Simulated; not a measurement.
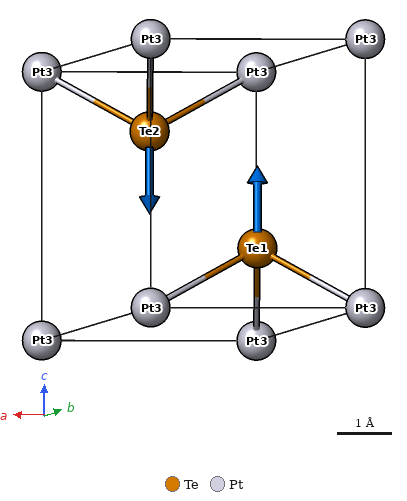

Lattice vibrations of solid Te₂Pt, space group P-3m1 (No. 164), at the zone centre. The optical levels lie at 106 (×2), 153, 160, 169 (×2) cm⁻¹. One mode is drawn. The blue arrows are the displacements of the atoms (eigenvector over the root of the mass), of arbitrary overall length and sign. Style: ball-and-stick. Shown: the cell of the calculation, from a free direction.

These are results of DFT PBEsol, scalar-relativistic, plane waves, PAW, not measurements. Settings: plane-wave cutoff 420 eV; k-point mesh 12 × 12 × 8; occupations fermi dirac; smearing width 0.15 eV; no spin polarisation.

The frequencies depend somewhat on the k-mesh and the smearing.

**Which of these frequencies is the drawn mode's?**

The level at 153 cm⁻¹. This is the A₁g mode, optical level 2 of 4, counted from below, Raman-active by symmetry. The Pt atoms stay at rest; all motion is along c; atoms of one kind move against one another, with no net shift of their sublattice.

The PBEsol phonon run behind this took 2.5 min on one thread of Intel Xeon 6975P-C (Granite Rapids), with a peak memory of 2.3 GiB. The command was `dft run input.yaml --threads 1 --pin off --max-ram 4096MiB --backend cpu --events-out ev --progress --plain --runs-dir out`. The host was shared, and the program was a development build.
